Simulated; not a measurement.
# TiAl: what the fields show

Input

```
crystal:
  lattice:
    - [2.9292262778, 0.0, 0.0]
    - [-1.4646131389, 2.53678437, 0.0]
    - [0.0, 0.0, 4.7262143036]
  atoms:
    - { symbol: Ti, position: [0.0, 0.0, 0.0150359751] }
    - { symbol: Al, position: [0.3333333333, 0.6666666667, 0.4733252045] }
basis:
  ecutwfc: 520.0
kpoints:
  mp_grid: { grid: [18, 18, 10] }
hamiltonian:
  xc: pbe
scf:
  occupations: { method: gaussian, width: 0.15 }
output:
  forces: true
  stress: true
  eigenvalues: true
  write_density: true
  write_potential: true
  elf: true
  volumetric_format: npy
```

Run with:

```sh
dft run input.yaml --threads 1 --pin off --max-ram 2048MiB --backend cpu --events-out ev --progress --plain --runs-dir out
```

Below, planes, directions and counts refer to the conventional cell (a = 2.93 Å, b = 2.93 Å, c = 4.73 Å, α = 90.00°, β = 90.00°, γ = 120.00°).

Space group P3m1; a structure from a database of computed crystals, not necessarily the ambient phase; changed on purpose from its base cell (mode 6 frozen in at -0.124 Å, equal normal strain along x, y and z +0.0167); not relaxed (largest force 1.2 eV/Å); computed pressure about −3 GPa in this cell; computed without spin polarisation.

Level of theory: DFT PBE, scalar-relativistic, plane waves, PAW.

Core electrons are frozen (PAW), and the valence fields are smoothed inside the atomic spheres.

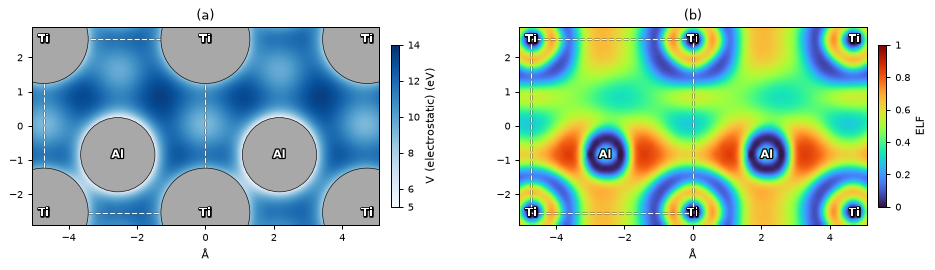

Figure 1. (a) electrostatic potential energy of an electron; (b) electron localisation function on the (110) plane of the conventional cell. Grey discs cover the atomic cores in the potential map.

Question: Interpret the plot.

Answer: The plane passes through Ti and Al nuclei.
Ti–Al (2.75 Å): the ELF is about 0.40 at the midpoint.
Ti–Al (3.07 Å): the ELF is about 0.45 at the midpoint.
The features right at Ti lie inside the PAW spheres, where the map follows smoothed inner orbitals and isn't to be read closely.
Outside the cores the potential energy rises away from the atoms and is highest about 2.1 Å from the nearest atoms; its zero is arbitrary.

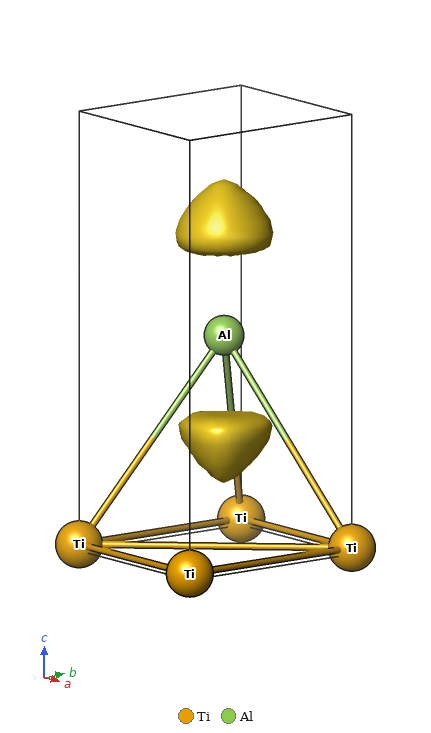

Figure 2. Isosurface of the ELF at 0.75 (yellow), seen slightly off an axis. Only the valence region is drawn (cores and ρ < 0.01 e/Å³ removed). Sticks mark near contacts.

Question: Describe the localisation domains.

Answer: The ELF exceeds this value in two pockets between the atoms, centred on no nucleus (multi-centre or interstitial), counted in one cell of 2 atoms. Regions shared between cells count once. Along the contacts the grid gives the following. Ti–Ti (2.93 Å): the ELF is about 0.30 at the midpoint (no localised pair shows between them).

Question: Metal or insulator at this level of theory?

Answer: It has no gap at the Fermi level in this calculation.

The PBE single point behind this (2 atoms in its input) took 21 s of wall time on one thread of Arm Neoverse V1. The host was shared with other jobs. The program was a development build.
